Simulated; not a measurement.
A periodic structure is given below.

```xyz
8
Lattice="6.3638 0.0000 0.0000 0.0000 6.3638 0.0000 0.0000 0.0000 6.3638" Properties=species:S:1:pos:R:3 pbc="T T T"
Ba    0.0000    0.0000    0.0000
S     3.1819    0.0000    0.0000
Ba    0.0000    3.1819    3.1819
S     3.1819    3.1819    3.1819
Ba    3.1819    0.0000    3.1819
S     0.0000    0.0000    3.1819
Ba    3.1819    3.1819    0.0000
S     0.0000    3.1819    0.0000
```

### What does this file describe?

The structure is one of BaS. The structure has Fm-3m (No. 225) symmetry and a face-centred cubic lattice. It belongs to the family called rock salt (NaCl type). It has 8 atoms to the cell (4 Ba, 4 S). Ba bonds to six S in an octahedral arrangement at 3.18 Å. S is linked to six Ba in an octahedral arrangement at 3.18 Å. The bonds build a three-dimensional framework.

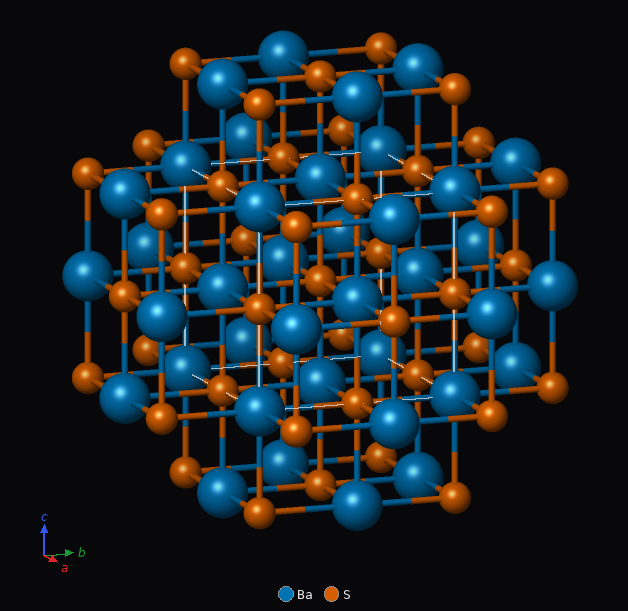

View slightly off an axis, drawn as a ball-and-stick model. The conventional unit cell is drawn as a box. Bonded atoms from the next cells complete the picture.

The cell started as a structure as deposited in the Crystallography Open Database. The cell was then strained or its atoms displaced on purpose. It was run through an electronic-structure code as a DFT input.

Time and hardware: a run of the PBE single point behind this (2 atoms in its input) took 1.8 s (wall time) on one thread of Arm Neoverse V2. The command was `dft run input.yaml --threads 1 --pin off --max-ram 2560MiB --backend cpu --events-out ev --progress --plain --runs-dir out`. The host was shared, so the time is rough. The program was a development build.
